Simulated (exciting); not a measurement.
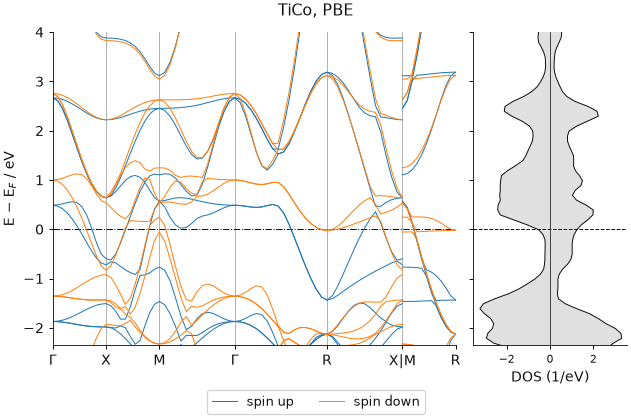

Band structure and density of states. Energies are counted from the Fermi level. Spin-down states are drawn negative.

**Which Bravais lattice do the labels of the path belong to?**

A simple cubic lattice: the path Γ–X–M–Γ–R–X|M–R runs through the special points of its Brillouin zone.

System: CsCl-type TiCo, space group Pm-3m, 2 atoms in the cell; cubic a = 2.986 Å.

Method: PBE, all-electron LAPW+lo, shipped species files, valence relativity iora*, collinear spin, ferromagnetic start, no spin-orbit coupling, 9×9×9 k mesh, Fermi-Dirac smearing of 0.05 eV (exciting).

**Is there a gap at the Fermi level?**

A metal: bands cross the Fermi level along this path.

**What is the density of states at the Fermi level?**

The density of states is about 1.9 per eV and cell at the Fermi level (mean within 0.1 eV) and changes fast nearby: within 0.3 eV it runs from 1.2 to 4.3 per eV and cell.

**Is the cell magnetic? Give the net moment.**

The two spin channels differ: the cell has a net moment of 0.8 μB, with spin up in the majority.

**Which levels at Γ lie nearest to the Fermi level?**

At Γ the nearest levels lie 1.36 eV below and 0.49 eV above the Fermi level.

The run ends ferromagnetic, with 0.80 μB a cell. The magnetic state is the one that this start led to; another may lie lower. The cell comes from a database of computed structures, and whether it is the stable form of this composition wasn't checked. Bands are joined in order of energy, so crossings between the computed points show as kinks or gaps.

The PBE band structure behind this (2 atoms in its input) took 5.3 min of wall time on one thread of Arm Neoverse V1. Launch command: `OMP_NUM_THREADS=1 exciting_smp`. The host was shared, so the time is rough.
